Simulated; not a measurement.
# ZnInGaO₄: what the fields show

Input file:

```
crystal:
  lattice:
    - [1.6803268679, 0.9701371695, 8.713405462]
    - [-1.6803268679, 0.9701371695, 8.713405462]
    - [0.0, -1.940274339, 8.713405462]
  atoms:
    - { symbol: Zn, position: [0.218382, 0.218382, 0.218382] }
    - { symbol: In, position: [0.002768, 0.002768, 0.002768] }
    - { symbol: Ga, position: [0.787034, 0.787034, 0.787034] }
    - { symbol: O, position: [0.295143, 0.295143, 0.295143] }
    - { symbol: O, position: [0.711358, 0.711358, 0.711358] }
    - { symbol: O, position: [0.121717, 0.121717, 0.121717] }
    - { symbol: O, position: [0.863599, 0.863599, 0.863599] }
basis:
  ecutwfc: 420
kpoints:
  mp_grid: { grid: [12, 12, 12] }
hamiltonian:
  xc: pbesol
scf:
  occupations: { method: gaussian, width: 0.02 }
output:
  forces: true
  stress: true
  eigenvalues: true
  write_density: true
  write_potential: true
  elf: true
  volumetric_format: npy
relax:
  adjacent_minimum: "off"
  f_tol: 0.005
  max_steps: 80
  cell: { stress_tol: 0.05 }
```

Launched as:

```sh
dft run input.yaml --threads 2 --pin off --max-ram 5120MiB --backend cpu --events-out ev --progress --plain --runs-dir out
```

Below, planes, directions and counts refer to the conventional cell (a = 3.31 Å, b = 3.31 Å, c = 25.75 Å, α = 90.00°, β = 90.00°, γ = 120.00°).

The fields are those of the run's last geometry, not of the input's.

Space group R3m; a cell that goes back to a database of computed crystals (as listed there, or changed since), not necessarily the ambient phase.

Method: DFT PBEsol, scalar-relativistic, plane waves, PAW.

In a PAW calculation such maps are meaningful between the atoms, not at the nuclei.

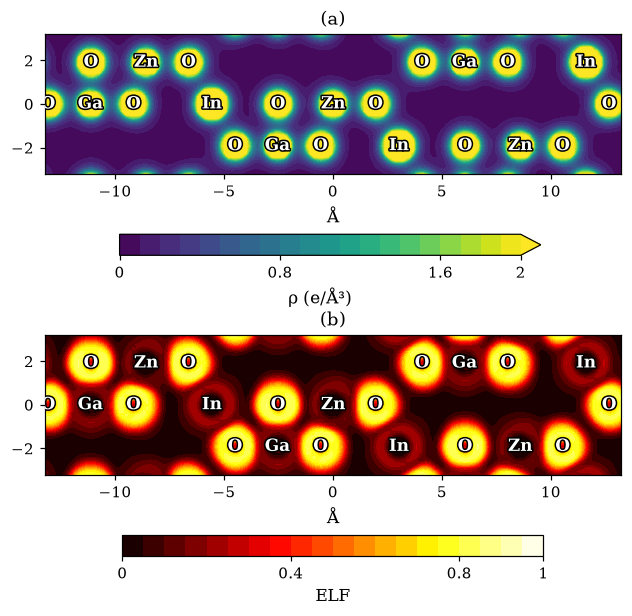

Figure 1. (a) valence electron density; (b) ELF on the (110) plane of the conventional cell.

Question: What do the fields say about this system?

Answer:
- The section cuts through Zn, In, Ga and O sites.
- Ga–O (1.91 Å): ρ at the midpoint is about 0.71 e/Å³; the ELF peaks at about 0.85 in the valence shell of O, 0.6 Å from its nucleus, and is about 0.35 at the midpoint.
- Zn–O (1.97 Å): ρ at the midpoint is about 0.62 e/Å³; the ELF peaks at about 0.85 in the valence shell of O, 0.6 Å from its nucleus, and is about 0.25 at the midpoint; no shared electron pair shows on this line.
- In–O (2.19 Å): ρ at the midpoint is about 0.5 e/Å³; the ELF peaks at about 0.85 in the valence shell of O, 0.6 Å from its nucleus, and is about 0.15 at the midpoint (no localised pair shows between them).
- Ga–O (1.95 Å): ρ at the midpoint is about 0.68 e/Å³; the ELF peaks at about 0.85 in the valence shell of O, 0.6 Å from its nucleus, and is about 0.35 at the midpoint.
- Between the atoms the lowest density in this plane is 0.02 e/Å³.
- The ELF also peaks beside O, away from the bonds: lone-pair regions.

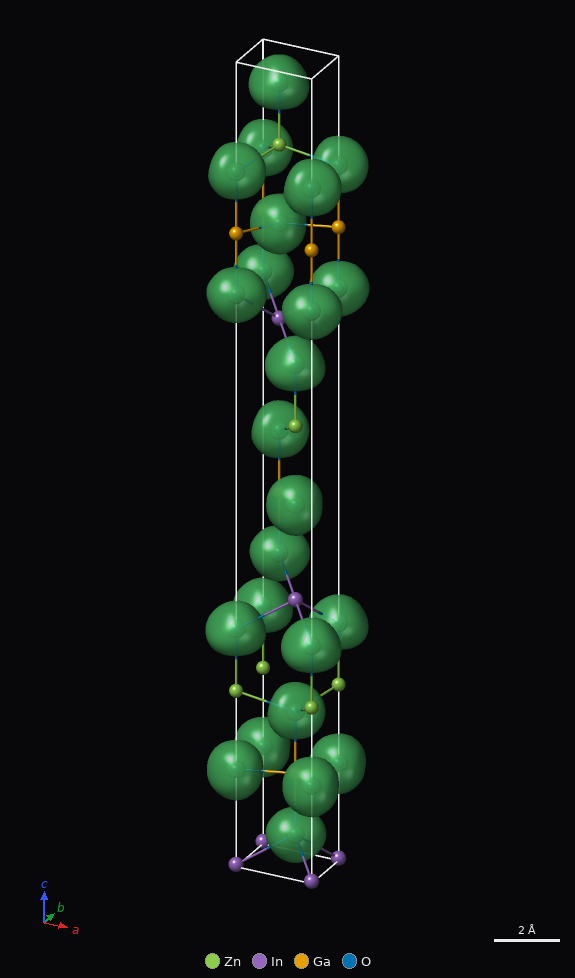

Figure 2. Isosurface of the ELF at 0.6 (green), seen slightly off an axis. Only the valence region is drawn (cores and ρ < 0.01 e/Å³ removed). Sticks mark near contacts.

Question: Describe the localisation domains.

Answer: At this value the surface marks out twelve regions wrapped around O (the valence shell of each), counted in one cell of 21 atoms. Regions shared between cells count once.

Question: Metal or insulator at this level of theory?

Answer: It is gapped, with a Kohn–Sham gap of 1.2 eV on the k-point mesh, an upper bound to the gap of this method.

Timing: a run of the PBEsol cell relaxation behind this (7 atoms in its input) took 5 min of wall time on 2 threads of Arm Neoverse V2, with a peak memory of 0.77 GiB. The host was shared, so the time is rough. The program was a development build.
